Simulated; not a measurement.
**Run report: GdZr7O16 (charge −1), field-gradient calculation (part 2 of 2)**

Continued. System: GdZr7O16 (defect cell, 24 atoms in the cell, total charge −1). Method: DFT, PBE, plane-wave PAW, default files, scalar-relativistic, spin-polarised; cutoff 420 eV, 3×3×3 k-mesh, Fermi–Dirac smearing of 0.01 eV, collinear spins. The structure derives from a Materials Project entry. It belongs to a series of runs on one base structure; here: Gd on a Zr site, charge -1, host positions.

Geometry of the input (Å; fractional positions):
```
0.0000  5.0901  5.0901
5.0901  0.0000  5.0901
5.0901  5.0901  0.0000
Gd 0.0000  0.0000  0.0000
Zr 0.0000  -0.0000  0.5000
Zr 0.0000  0.5000  -0.0000
Zr 0.0000  0.5000  0.5000
Zr 0.5000  0.0000  -0.0000
Zr 0.5000  0.0000  0.5000
Zr 0.5000  0.5000  -0.0000
Zr 0.5000  0.5000  0.5000
O  0.1250  0.1250  0.1250
O  0.1250  0.1250  0.6250
O  0.1250  0.6250  0.1250
O  0.1250  0.6250  0.6250
O  0.6250  0.1250  0.1250
O  0.6250  0.1250  0.6250
O  0.6250  0.6250  0.1250
O  0.6250  0.6250  0.6250
O  0.3750  0.3750  0.3750
O  0.3750  0.3750  0.8750
O  0.3750  0.8750  0.3750
O  0.3750  0.8750  0.8750
O  0.8750  0.3750  0.3750
O  0.8750  0.3750  0.8750
O  0.8750  0.8750  0.3750
O  0.8750  0.8750  0.8750
```

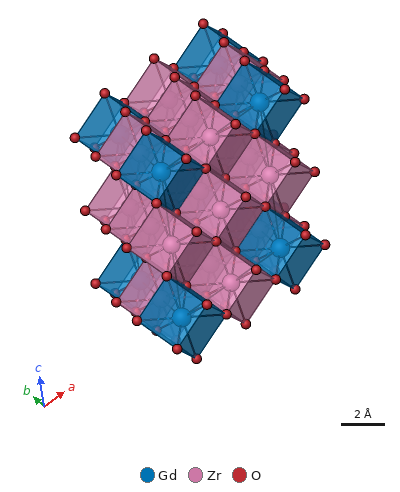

Figure 1. The structure as given in the input (polyhedral view of the cell of the calculation, seen slightly off an axis; polyhedra are completed across the faces of the cell).

## Output, continued
```
--- PAW observables at the nuclei: V_zz in 10²¹ V/m², potentials from the cell's mean, atoms counted from 1 ---
  atom   1  Gd V_zz =    +0.000000   η = 0.0000   by run symmetry: forbidden   C_q = +0.0000 MHz
            electrostatic potential = -11780.851362 V   contact ρ = 3982666.419264 e/Å³   contact ρ_s (e/Å³): all electrons +6.269400, valence +77.391351
  atom   2  Zr V_zz =    +1.261044   η = 0.2625   by run symmetry: allowed   C_q = -5.3666 MHz
            electrostatic potential = -5926.822174 V   contact ρ = 490526.264004 e/Å³   contact ρ_s (e/Å³): all electrons +0.037018, valence +0.039874
  atom   3  Zr V_zz =    +1.261044   η = 0.2625   by run symmetry: allowed   C_q = -5.3666 MHz
            electrostatic potential = -5926.822174 V   contact ρ = 490526.264004 e/Å³   contact ρ_s (e/Å³): all electrons +0.037018, valence +0.039874
  atom   4  Zr V_zz =    +1.261044   η = 0.2625   by run symmetry: allowed   C_q = -5.3666 MHz
            electrostatic potential = -5926.822174 V   contact ρ = 490526.264004 e/Å³   contact ρ_s (e/Å³): all electrons +0.037018, valence +0.039874
  atom   5  Zr V_zz =    +1.261044   η = 0.2625   by run symmetry: allowed   C_q = -5.3666 MHz
            electrostatic potential = -5926.822174 V   contact ρ = 490526.264004 e/Å³   contact ρ_s (e/Å³): all electrons +0.037018, valence +0.039874
  atom   6  Zr V_zz =    +1.261044   η = 0.2625   by run symmetry: allowed   C_q = -5.3666 MHz
            electrostatic potential = -5926.822174 V   contact ρ = 490526.264004 e/Å³   contact ρ_s (e/Å³): all electrons +0.037018, valence +0.039874
  atom   7  Zr V_zz =    +1.261044   η = 0.2625   by run symmetry: allowed   C_q = -5.3666 MHz
            electrostatic potential = -5926.822174 V   contact ρ = 490526.264004 e/Å³   contact ρ_s (e/Å³): all electrons +0.037018, valence +0.039874
  atom   8  Zr V_zz =    -0.000000   η = 0.0000   by run symmetry: forbidden   C_q = +0.0000 MHz
            electrostatic potential = -5926.677270 V   contact ρ = 490526.745155 e/Å³   contact ρ_s (e/Å³): all electrons +0.031479, valence +0.032531
  atom   9  O  V_zz =    -1.953004   η = 0.0000   by run symmetry: allowed   C_q = +1.2080 MHz
            electrostatic potential = -629.844632 V   contact ρ = 2156.835223 e/Å³   contact ρ_s (e/Å³): all electrons +0.025674, valence +0.034021
  atom  10  O  V_zz =    -1.953004   η = 0.0000   by run symmetry: allowed   C_q = +1.2080 MHz
            electrostatic potential = -629.844632 V   contact ρ = 2156.835223 e/Å³   contact ρ_s (e/Å³): all electrons +0.025674, valence +0.034021
  atom  11  O  V_zz =    -1.953004   η = 0.0000   by run symmetry: allowed   C_q = +1.2080 MHz
            electrostatic potential = -629.844632 V   contact ρ = 2156.835223 e/Å³   contact ρ_s (e/Å³): all electrons +0.025674, valence +0.034021
  atom  12  O  V_zz =    -0.273087   η = 0.0000   by run symmetry: allowed   C_q = +0.1689 MHz
            electrostatic potential = -629.403118 V   contact ρ = 2156.610043 e/Å³   contact ρ_s (e/Å³): all electrons +0.002638, valence +0.003305
  atom  13  O  V_zz =    -1.953004   η = 0.0000   by run symmetry: allowed   C_q = +1.2080 MHz
            electrostatic potential = -629.844632 V   contact ρ = 2156.835223 e/Å³   contact ρ_s (e/Å³): all electrons +0.025674, valence +0.034021
  atom  14  O  V_zz =    -0.273087   η = 0.0000   by run symmetry: allowed   C_q = +0.1689 MHz
            electrostatic potential = -629.403118 V   contact ρ = 2156.610043 e/Å³   contact ρ_s (e/Å³): all electrons +0.002638, valence +0.003305
  atom  15  O  V_zz =    -0.273087   η = 0.0000   by run symmetry: allowed   C_q = +0.1689 MHz
            electrostatic potential = -629.403118 V   contact ρ = 2156.610043 e/Å³   contact ρ_s (e/Å³): all electrons +0.002638, valence +0.003305
  atom  16  O  V_zz =    -0.273087   η = 0.0000   by run symmetry: allowed   C_q = +0.1689 MHz
            electrostatic potential = -629.403118 V   contact ρ = 2156.610043 e/Å³   contact ρ_s (e/Å³): all electrons +0.002638, valence +0.003305
  atom  17  O  V_zz =    -0.273087   η = 0.0000   by run symmetry: allowed   C_q = +0.1689 MHz
            electrostatic potential = -629.403118 V   contact ρ = 2156.610043 e/Å³   contact ρ_s (e/Å³): all electrons +0.002638, valence +0.003305
  atom  18  O  V_zz =    -0.273087   η = 0.0000   by run symmetry: allowed   C_q = +0.1689 MHz
            electrostatic potential = -629.403118 V   contact ρ = 2156.610043 e/Å³   contact ρ_s (e/Å³): all electrons +0.002638, valence +0.003305
  atom  19  O  V_zz =    -0.273087   η = 0.0000   by run symmetry: allowed   C_q = +0.1689 MHz
            electrostatic potential = -629.403118 V   contact ρ = 2156.610043 e/Å³   contact ρ_s (e/Å³): all electrons +0.002638, valence +0.003305
  atom  20  O  V_zz =    -1.953004   η = 0.0000   by run symmetry: allowed   C_q = +1.2080 MHz
            electrostatic potential = -629.844632 V   contact ρ = 2156.835223 e/Å³   contact ρ_s (e/Å³): all electrons +0.025674, valence +0.034021
  atom  21  O  V_zz =    -0.273087   η = 0.0000   by run symmetry: allowed   C_q = +0.1689 MHz
            electrostatic potential = -629.403118 V   contact ρ = 2156.610043 e/Å³   contact ρ_s (e/Å³): all electrons +0.002638, valence +0.003305
  atom  22  O  V_zz =    -1.953004   η = 0.0000   by run symmetry: allowed   C_q = +1.2080 MHz
            electrostatic potential = -629.844632 V   contact ρ = 2156.835223 e/Å³   contact ρ_s (e/Å³): all electrons +0.025674, valence +0.034021
  atom  23  O  V_zz =    -1.953004   η = 0.0000   by run symmetry: allowed   C_q = +1.2080 MHz
            electrostatic potential = -629.844632 V   contact ρ = 2156.835223 e/Å³   contact ρ_s (e/Å³): all electrons +0.025674, valence +0.034021
  atom  24  O  V_zz =    -1.953004   η = 0.0000   by run symmetry: allowed   C_q = +1.2080 MHz
            electrostatic potential = -629.844632 V   contact ρ = 2156.835223 e/Å³   contact ρ_s (e/Å³): all electrons +0.025674, valence +0.034021
--- Band table (eV; the first three rows and the last of 8) ---
  k-point 0 ↑: bands = ["-35.8345", "-35.7003", "-35.6716", "-35.6716", "-35.6716", "-35.6560", "-35.6560", "-28.5392", "-14.3327", "-14.3327", "-14.3327", "-14.2147", "-14.0781", "-14.0781", "-14.0781", "-13.7576", "-13.7576", "-13.7576", "-13.7286", "-13.7286", "-13.7286", "-13.6129", "-13.6129", "-13.6129", "-13.5990", "-13.5990", "-13.5796", "-13.5796", "-13.5796", "-7.1597", "-7.1597", "-7.1597", "-5.7933", "-4.8923", "-4.8923", "-4.8923", "-4.6980", "-4.3706", "-4.3706", "-4.3706", "-3.7915", "-3.7915", "-3.7915", "-3.6489", "-3.1700", "-2.5593", "-2.5593", "-2.5593", "6.4463", "6.4463", "6.5969", "7.1669", "7.1669", "7.1669", "8.1444", "8.1444", "8.1444", "8.2224", "8.2224", "8.3342", "8.3342", "8.3342", "9.1808", "9.1808", "9.1808", "9.3461", "9.3461", "9.3461", "9.6858", "9.9019", "9.9019", "9.9019", "10.0197", "10.0197", "10.0197", "10.2338", "10.6299", "10.6299", "10.6299", "10.7332", "10.7332", "10.8822", "10.8822", "10.8822", "11.0129", "11.0129", "11.0129", "11.0560", "11.0560", "11.0560", "11.6104", "11.6104", "11.6104", "11.6408", "12.4165", "12.4165", "12.4469", "12.4469", "12.4469", "12.7617", "12.7617", "12.7617", "13.4831", "15.7386", "15.7386", "16.0949", "16.0949", "16.2783", "16.3158", "16.3158", "16.3158", "16.4260", "16.4260", "16.4260", "16.7680", "16.7680", "17.0531", "18.2003", "18.2003", "18.2003", "18.4225", "18.8022", "18.8022", "18.8022", "18.9692", "19.1721", "19.1721"]
  k-point 1 ↑: bands = ["-35.8334", "-35.6937", "-35.6793", "-35.6677", "-35.6677", "-35.6599", "-35.6599", "-28.5394", "-14.2590", "-14.2590", "-14.2146", "-14.1417", "-14.0347", "-13.9967", "-13.9967", "-13.8634", "-13.7981", "-13.7981", "-13.7407", "-13.7407", "-13.7391", "-13.7204", "-13.7204", "-13.7069", "-13.6353", "-13.6061", "-13.6061", "-13.5906", "-13.5906", "-7.3537", "-7.2094", "-7.2094", "-5.3872", "-4.8690", "-4.6395", "-4.6395", "-4.4426", "-4.2146", "-4.2146", "-4.0403", "-3.9687", "-3.9687", "-3.9541", "-3.8170", "-3.4141", "-2.9132", "-2.7457", "-2.7457", "6.9812", "6.9812", "7.1519", "7.4116", "7.4116", "7.7755", "7.8982", "7.8982", "8.0127", "8.0127", "8.1757", "8.3851", "8.5338", "8.5338", "8.7873", "8.7873", "8.8433", "8.9025", "9.0222", "9.0222", "9.1719", "9.1719", "9.1961", "9.4517", "10.3674", "10.4160", "10.5859", "10.5859", "10.6759", "10.7795", "10.7795", "10.8219", "10.8661", "10.8661", "11.0806", "11.0806", "11.1031", "11.1031", "11.1822", "11.2483", "11.2483", "11.2561", "11.2860", "11.3375", "11.3375", "11.4601", "11.8389", "11.8389", "12.3770", "12.3770", "12.4522", "12.5870", "12.6330", "12.6330", "13.2614", "16.1648", "16.1648", "16.3384", "16.3384", "16.4647", "16.4647", "16.5303", "16.5450", "16.5892", "16.5892", "16.6220", "16.7772", "16.7772", "16.9185", "18.4676", "18.4676", "18.4968", "18.5910", "18.8156", "18.9480", "18.9480", "19.1765", "19.1765", "19.4616"]
  k-point 2 ↑: bands = ["-35.8330", "-35.6921", "-35.6716", "-35.6716", "-35.6716", "-35.6657", "-35.6560", "-28.5394", "-14.2114", "-14.2114", "-14.1821", "-14.0947", "-14.0112", "-14.0005", "-14.0005", "-13.8613", "-13.8464", "-13.8464", "-13.7366", "-13.7337", "-13.7337", "-13.7315", "-13.7292", "-13.7080", "-13.7080", "-13.6134", "-13.6124", "-13.6124", "-13.5994", "-7.3338", "-7.2668", "-7.2668", "-5.2364", "-4.6307", "-4.5932", "-4.5932", "-4.3878", "-4.2298", "-4.1251", "-4.0779", "-4.0779", "-3.9445", "-3.9445", "-3.8981", "-3.5064", "-2.8969", "-2.8865", "-2.8865", "7.0260", "7.1439", "7.4834", "7.4834", "7.5056", "7.7976", "7.8549", "7.8585", "7.8585", "8.3182", "8.3671", "8.4386", "8.4386", "8.5249", "8.5532", "8.5615", "8.7253", "8.7253", "9.3111", "9.3111", "9.3509", "9.6633", "9.6633", "9.6639", "10.0529", "10.0579", "10.0582", "10.1169", "10.1365", "10.1365", "10.4257", "10.4257", "10.4445", "10.5270", "10.5270", "10.6286", "10.9790", "11.1564", "11.5173", "11.5173", "11.5304", "11.5630", "11.6058", "11.6058", "11.7800", "11.7800", "11.8511", "12.2625", "12.3424", "12.4092", "12.4092", "12.6392", "12.7145", "12.7145", "13.3390", "16.0559", "16.1997", "16.2019", "16.2019", "16.3719", "16.3961", "16.5344", "16.6411", "16.6564", "16.8471", "16.8556", "16.9215", "16.9215", "16.9754", "18.3480", "18.4034", "18.4034", "18.8042", "18.8606", "18.8606", "19.1750", "19.2462", "19.2462", "19.5566"]
  k-point 3 ↓: bands = ["-35.8318", "-35.6825", "-35.6814", "-35.6692", "-35.6657", "-35.6603", "-35.6579", "-25.5655", "-14.1785", "-14.1217", "-14.1081", "-14.0414", "-14.0384", "-13.9781", "-13.9264", "-13.9241", "-13.9141", "-13.8823", "-13.7998", "-13.7813", "-13.7530", "-13.7254", "-13.7132", "-13.6909", "-13.6852", "-13.6422", "-13.6409", "-13.6180", "-13.5932", "-6.2145", "-6.1837", "-6.0376", "-4.8895", "-4.6660", "-4.5736", "-4.3423", "-4.3300", "-4.2528", "-4.1383", "-4.0975", "-4.0396", "-3.9505", "-3.8279", "-3.8113", "-3.6507", "-2.2134", "-2.1327", "-2.0911", "7.4659", "7.5907", "7.6669", "7.7468", "7.7935", "7.8111", "7.8878", "7.9374", "8.0318", "8.0613", "8.1012", "8.1938", "8.2120", "8.4379", "8.4413", "8.8046", "8.8491", "8.9214", "9.0314", "9.1659", "9.1747", "9.4572", "9.5458", "9.5460", "9.6081", "9.7188", "9.8351", "10.2643", "10.2769", "10.3134", "10.5712", "10.6721", "10.8248", "10.8866", "10.9082", "11.2730", "11.3493", "11.4635", "11.4967", "11.5279", "11.6301", "11.6564", "11.6935", "11.7530", "11.7769", "11.8186", "11.8200", "12.0841", "16.1949", "16.3175", "16.3654", "16.3744", "16.4185", "16.4873", "16.5352", "16.5726", "16.6383", "16.7467", "16.7604", "16.8618", "16.8744", "16.9915", "17.4808", "17.4928", "17.5007", "17.5973", "17.6334", "17.6386", "17.8716", "18.5095", "18.6019", "18.6888", "18.9871", "18.9909", "19.1882", "19.1925", "19.2937", "19.3274", "19.3978"]
--- Löwdin populations: 24 sites ---
  site symbol       q [e]    m [muB]
     0     Gd     17.3335     6.8661
     1     Zr     10.5644     0.0036
     2     Zr     10.5644     0.0036
     3     Zr     10.5644     0.0036
     4     Zr     10.5644     0.0036
     5     Zr     10.5644     0.0036
     6     Zr     10.5644     0.0036
     7     Zr     10.5693     0.0019
     8      O      6.6626     0.0129
     9      O      6.6626     0.0129
    10      O      6.6626     0.0129
    11      O      6.7018     0.0004
    12      O      6.6626     0.0129
    13      O      6.7018     0.0004
    14      O      6.7018     0.0004
    15      O      6.7018     0.0004
    16      O      6.7018     0.0004
    17      O      6.7018     0.0004
    18      O      6.7018     0.0004
    19      O      6.6626     0.0129
    20      O      6.7018     0.0004
    21      O      6.6626     0.0129
    22      O      6.6626     0.0129
    23      O      6.6626     0.0129
  spilling = 0.003998 (of n_electrons = 199.000000)
```

## File populations.tsv
```
# site	symbol	l	j	q_up	q_dn
# orbitals = lowdin
# n_electrons = 199.000000
# spilling = 0.003998
# projection_atom_Gd: [Kr 4d10] 4f7 5s2 5p6 5d1 6s2
0	Gd	0_5S	-	0.980588	0.982493
0	Gd	0_6S	-	0.184771	0.177637
0	Gd	1_5P	-	2.984470	2.976644
0	Gd	2_5D	-	0.963963	0.906375
0	Gd	3_4F	-	6.985993	0.190566
1	Zr	0_4S	-	0.974452	0.974395
1	Zr	0_5S	-	0.209626	0.209485
1	Zr	1_4P	-	2.991593	2.991535
1	Zr	2_4D	-	1.108306	1.104978
2	Zr	0_4S	-	0.974452	0.974395
2	Zr	0_5S	-	0.209626	0.209485
2	Zr	1_4P	-	2.991593	2.991535
2	Zr	2_4D	-	1.108306	1.104978
3	Zr	0_4S	-	0.974452	0.974395
3	Zr	0_5S	-	0.209626	0.209485
3	Zr	1_4P	-	2.991593	2.991535
3	Zr	2_4D	-	1.108306	1.104978
4	Zr	0_4S	-	0.974452	0.974395
4	Zr	0_5S	-	0.209626	0.209485
4	Zr	1_4P	-	2.991593	2.991535
4	Zr	2_4D	-	1.108306	1.104978
5	Zr	0_4S	-	0.974452	0.974395
5	Zr	0_5S	-	0.209626	0.209485
5	Zr	1_4P	-	2.991593	2.991535
5	Zr	2_4D	-	1.108306	1.104978
6	Zr	0_4S	-	0.974452	0.974395
6	Zr	0_5S	-	0.209626	0.209485
6	Zr	1_4P	-	2.991593	2.991535
6	Zr	2_4D	-	1.108306	1.104978
7	Zr	0_4S	-	0.976116	0.976111
7	Zr	0_5S	-	0.212400	0.212248
7	Zr	1_4P	-	2.992146	2.992147
7	Zr	2_4D	-	1.104946	1.103234
8	O	0_2S	-	0.853375	0.851657
8	O	1_2P	-	2.484398	2.473167
9	O	0_2S	-	0.853375	0.851657
9	O	1_2P	-	2.484398	2.473167
10	O	0_2S	-	0.853375	0.851657
10	O	1_2P	-	2.484398	2.473167
11	O	0_2S	-	0.860290	0.860270
11	O	1_2P	-	2.490844	2.490419
12	O	0_2S	-	0.853375	0.851657
12	O	1_2P	-	2.484398	2.473167
13	O	0_2S	-	0.860290	0.860270
13	O	1_2P	-	2.490844	2.490419
14	O	0_2S	-	0.860290	0.860270
14	O	1_2P	-	2.490844	2.490419
15	O	0_2S	-	0.860290	0.860270
15	O	1_2P	-	2.490844	2.490419
16	O	0_2S	-	0.860290	0.860270
16	O	1_2P	-	2.490844	2.490419
17	O	0_2S	-	0.860290	0.860270
17	O	1_2P	-	2.490844	2.490419
18	O	0_2S	-	0.860290	0.860270
18	O	1_2P	-	2.490844	2.490419
19	O	0_2S	-	0.853375	0.851657
19	O	1_2P	-	2.484398	2.473167
20	O	0_2S	-	0.860290	0.860270
20	O	1_2P	-	2.490844	2.490419
21	O	0_2S	-	0.853375	0.851657
21	O	1_2P	-	2.484398	2.473167
22	O	0_2S	-	0.853375	0.851657
22	O	1_2P	-	2.484398	2.473167
23	O	0_2S	-	0.853375	0.851657
23	O	1_2P	-	2.484398	2.473167
```

## Key numbers

```csv
quantity,value
outcome,converged
electrons treated,199
free energy,−47723.2321 eV
Fermi energy,14.605 eV
gap on the k-point mesh,2.26 eV
net moment of the cell,7.00 μB
integrated absolute moment,7.00 μB
pressure,7.03 GPa
field gradient V_zz (10²¹ V/m²),"Gd 0.0000, Zr 1.26, Zr 1.26, Zr 1.26, Zr 1.26, Zr 1.26, Zr 1.26, Zr 0.0000 (the first 8 of 24 sites)"
largest force (length of the vector),2.285 eV/Å
hardware,"1 thread of Arm Neoverse V1, 24 GiB of memory available, shared host"
wall time,53 s
peak memory,0.89 GiB
```

Warnings of the run: the field gradients leave out spin–orbit coupling. Semilocal DFT without U tends to delocalise the f electrons of such compounds and to underestimate the gap.
